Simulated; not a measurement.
The structure in question:

```
Al As
1.0
     5.72791    0.00000    0.00000
     0.00000    5.72791    0.00000
     0.00000    0.00000    5.72791
Al As
4 4
Direct
  0.00000 0.00000 0.00000
  0.00000 0.50000 0.50000
  0.50000 0.00000 0.50000
  0.50000 0.50000 0.00000
  0.25000 0.25000 0.25000
  0.25000 0.75000 0.75000
  0.75000 0.25000 0.75000
  0.75000 0.75000 0.25000
```

### What would you see if this were drawn?

Its composition is AlAs. The atoms follow space group F-43m (No. 216); the Bravais lattice is face-centred cubic. In terms of structure types, this is zinc blende (sphalerite type). With Z = 4, the cell contains 4 Al, 4 As. The polyhedra are AlAs4 tetrahedra; they share corners. The coordination shell of Al holds four As in a tetrahedral arrangement at 2.48 Å. Each As atom has four Al in a tetrahedral arrangement at 2.48 Å around it. The bonds build a three-dimensional framework.

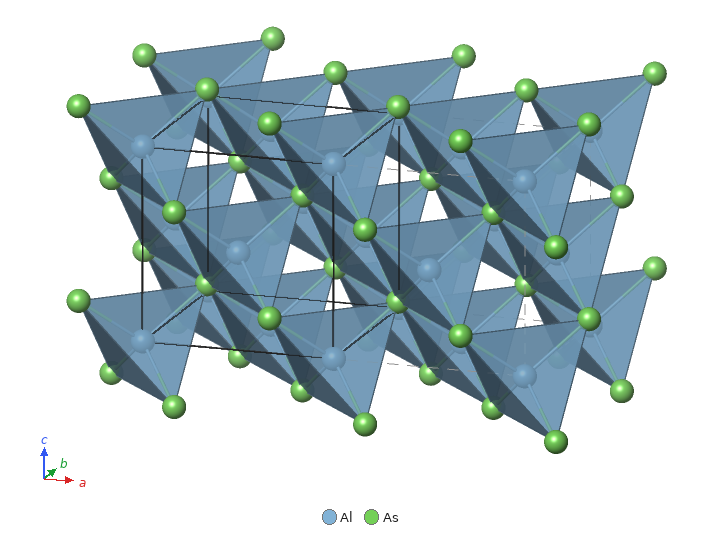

Polyhedral representation of a periodic structure, projected slightly off an axis. The solid box is one conventional unit cell, and 2×1×1 cells are shown. Some atoms of the next cells are drawn as well.

Origin of the cell: a structure listed in the Materials Project. The structure drawn was relaxed with the program, DFT PBE, scalar-relativistic, plane waves, PAW.

Time and hardware: a run of the PBE cell relaxation behind this (2 atoms in its input) took 2 s on 4 threads of Arm Neoverse V2, with a peak memory of 0.34 GiB. The command was `dft run input.yaml --threads 4 --pin off --max-ram 8192MiB --backend cpu --events-out ev --progress --plain --runs-dir out`. The host was shared, so the time is rough. The program was a development build.
